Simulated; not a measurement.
Input file:

```
crystal:
  lattice:
    - [5.7432091397, -1.5678776133, 0.0009115884]
    - [5.7432091397, 1.5678776133, 0.0009115884]
    - [-1.896213018, 0.0, 7.1753492035]
  atoms:
    - { symbol: Al, position: [0.9442094859, 0.9442094859, 0.3892317959] }
    - { symbol: Al, position: [0.8889313877, 0.8889313877, 0.7767015037] }
    - { symbol: Al, position: [0.2231418104, 0.2231418104, 0.4445132147] }
    - { symbol: Al, position: [0.554049176, 0.554049176, 0.1130296836] }
    - { symbol: Ga, position: [0.27708213, 0.27708213, 0.057622351] }
    - { symbol: Ga, position: [0.6096504607, 0.6096504607, 0.7217877008] }
    - { symbol: "N", position: [0.1476133205, 0.1476133205, 0.1850004149] }
    - { symbol: "N", position: [0.4816489567, 0.4816489567, 0.852446688] }
    - { symbol: "N", position: [0.8183309532, 0.8183309532, 0.5150587662] }
    - { symbol: "N", position: [0.7644028727, 0.7644028727, 0.9017209721] }
    - { symbol: "N", position: [0.0952971059, 0.0952971059, 0.5647077581] }
    - { symbol: "N", position: [0.4310073402, 0.4310073402, 0.242980141] }
kpoints:
  mp_grid: { grid: [8, 8, 4] }
hamiltonian:
  xc: r2scan
  dispersion: rvv10
scf:
  occupations: { method: fermi_dirac, width: 0.03 }
relax:
  f_tol: 0.01
  cell: {}
  max_steps: 120
output:
  write_density: true
  write_potential: true
  elf: true
  volumetric_format: npy
```

Launched as:

```sh
dft run input.yaml --threads 4 --pin off --max-ram 4608MiB --backend cpu --events-out ev --progress --plain --runs-dir out
```

Below, planes, directions and counts refer to the conventional cell (a = 11.46 Å, b = 3.13 Å, c = 7.40 Å, α = 90.00°, β = 104.81°, γ = 90.00°).

The fields are those of the relaxed geometry.

Space group Cm; a cell that goes back to a database of computed crystals (as listed there, or changed since), not necessarily the ambient phase; started from the database structure prototype, which need not be the ambient phase.

Method: DFT, r2SCAN+rVV10, plane waves, PAW.

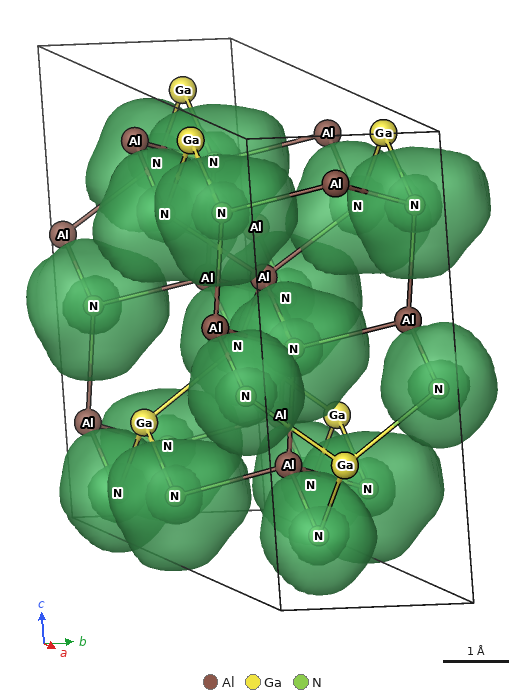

Al₂GaN₃. Isosurface of the ELF at 0.7 (green), seen slightly off an axis. Only the valence region is drawn (cores and ρ < 0.01 e/Å³ removed). Sticks mark near contacts.

### Describe the localisation domains.

At this value the surface marks out twelve regions on N in which the atom's valence shell and bonds are merged, counted in one cell of 24 atoms. Regions shared between cells count once. Along the contacts the grid gives the following. Al–N (1.88 Å): the ELF peaks at about 0.90 between the atoms: a shared but strongly polarised pair. Ga–N (1.93 Å): the ELF peaks at about 0.85 in the valence shell of N, 0.7 Å from its nucleus, and is about 0.50 at the midpoint.

### Does the calculation make it a metal, or give it a gap?

It is gapped, with a Kohn–Sham gap of 3.9 eV on the k-point mesh, an upper bound to the gap of this method.

Run time: the r2SCAN+rVV10 relaxation behind this (12 atoms in its input) took 2 min of wall time on 4 threads of Arm Neoverse V2, with a peak memory of 1.3 GiB. The host was shared, and the program was a development build.
